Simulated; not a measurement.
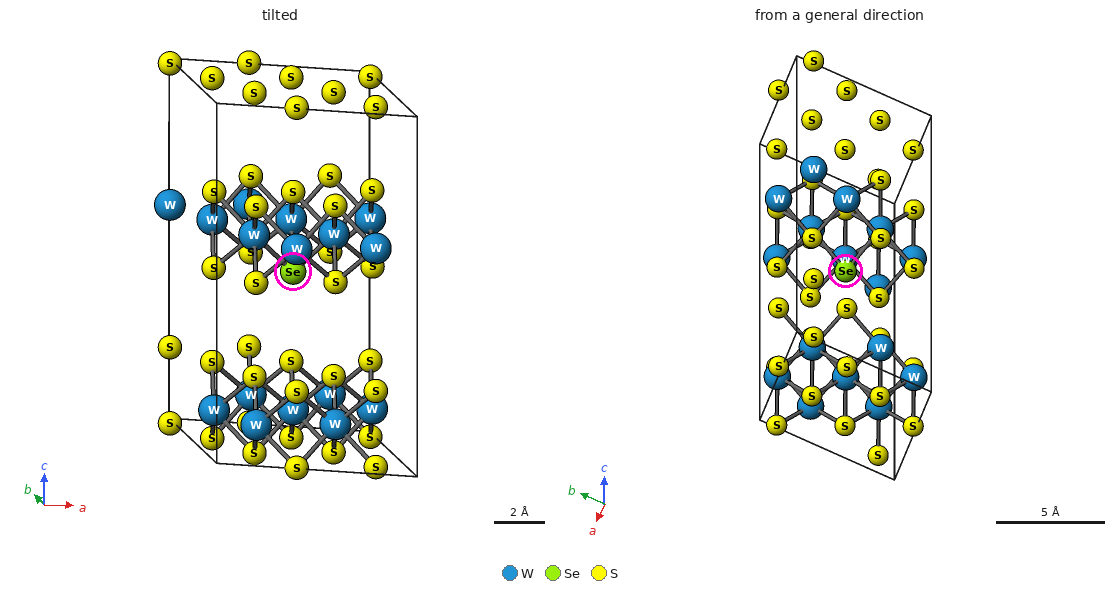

View slightly off an axis and from a general direction, drawn as a ball-and-stick model. The lines enclose the supercell; boundary atoms appear with their images. The host is WS2, in a cell of 42 sites, and the cell is neutral. A ring marks the defect's site.

> How does this supercell depart from the perfect host?

Selenium on a sulfur site (a substitutional impurity). It is bonded to three W in a trigonal pyramidal arrangement at about 2.5 Å. Some metal-metal contacts may not be counted.

The atoms were relaxed in the host's cell with DFT PBE, scalar-relativistic, plane waves, PAW.

A run of the PBE relaxation behind this (42 atoms in its input) took 79 s of wall time on 4 threads of Arm Neoverse V2, with a peak memory of 3.8 GiB. The machine was shared, so the time is rough. The program was a development build.
